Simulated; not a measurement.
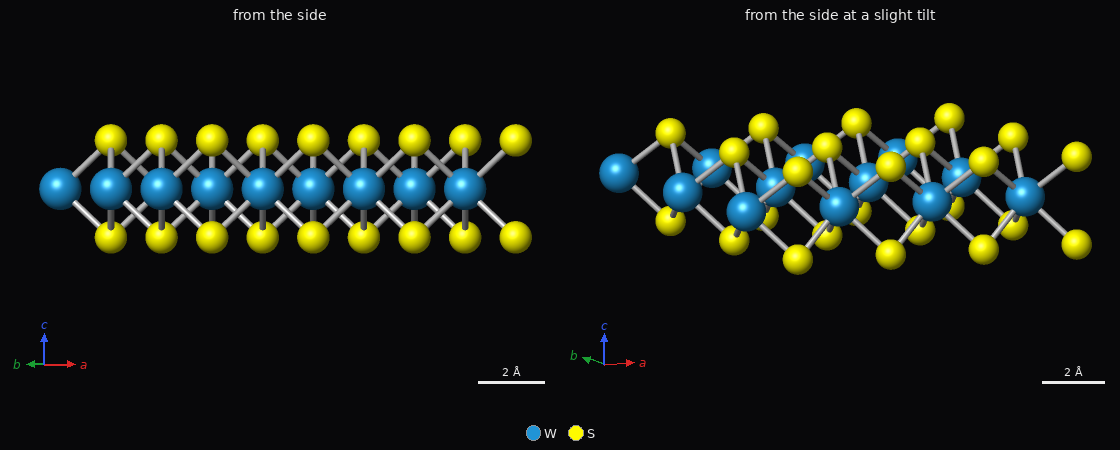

A ball-and-stick picture of a periodic sheet, seen from the side and from the side at a slight tilt. The surface normal points up in side views; the vacuum is left out. 4×3 cells are drawn in the plane, with atoms at the edges repeated.

The cell holds 1 W, 2 S.

What do the upper and lower surfaces expose?

Answer. The top face ends in S, the bottom face in S. The two faces are alike.

Estimate the thickness.

Answer. About 2.9 Å from the lowest to the highest atom.

State the number of planes and their content from above.

Answer. Three planes: S / W / S.

Describe the coordination and connectivity.

Answer. About every W there are six S in a distorted trigonal prismatic arrangement at about 2.3 to 2.4 Å. S is coordinated by three W in a trigonal pyramidal arrangement at about 2.3 to 2.4 Å. Some metal-metal contacts may not be counted. The contacts within bonding distance build WS2 layers parallel to the surface.

The model was built from a structure listed in the Materials Project. The cell was then strained or its atoms displaced on purpose. It went into a calculation with the program.

At this level of theory the run's own cell isn't at rest (compressed, at 8 GPa and forces up to 3.6 eV/Å), so its distances can differ from those at equilibrium, the more so the softer the solid.

Cost: the PBE single point behind this (3 atoms in its input) took 18 s of wall time on one thread (processor not recorded). The program was a development build.
